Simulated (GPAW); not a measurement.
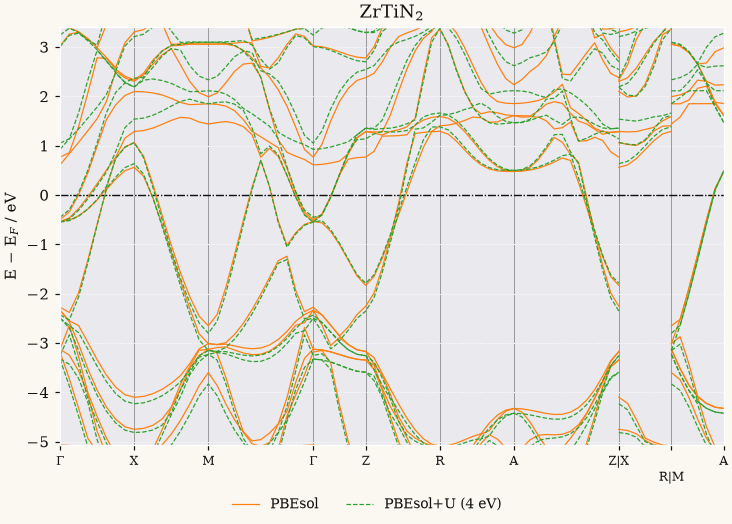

Band structures of ZrTiN₂, space group P4/mmm (No. 123), 4 atoms in the cell (a = 3.159 Å, c = 4.460 Å (tetragonal axes)), by two methods on the same cell. Each is counted from its own Fermi level.

**How do the methods compare?**

Both give a metal. Levels within 1 eV of the Fermi level in either run differ by 0.08 eV on average and by 0.37 eV at most (at Z). Filled levels 1 to 5 eV under it lie 0.13 eV deeper on average in PBEsol+U (4 eV) than in PBEsol.

Settings. PBEsol: PAW data sets generated in the run's folder for this functional, no spin polarisation, no spin-orbit coupling, 7×7×5 k mesh, 800 eV cutoff, Fermi-Dirac smearing of 0.05 eV (GPAW 26.7.0). PBEsol+U (4 eV): Ti d U = 4 eV, PAW data sets generated in the run's folder for this functional, no spin polarisation, no spin-orbit coupling, 7×7×5 k mesh, 800 eV cutoff, Fermi-Dirac smearing of 0.05 eV (GPAW 26.7.0).

The cell is at −11 GPa in PBEsol and −9 GPa in PBEsol+U (4 eV). The k mesh is thin for a metal, so its Fermi level is uncertain. The cell comes from a database of computed structures, and whether it is the stable form of this composition wasn't checked.

Wall times with 4 atoms in the input: PBEsol band structure, 1.9 min; PBEsol+U band structure, 2 min. They ran on one thread of Arm Neoverse V2. This isn't a like-for-like benchmark. The hosts were shared with other jobs, which can slow a run.
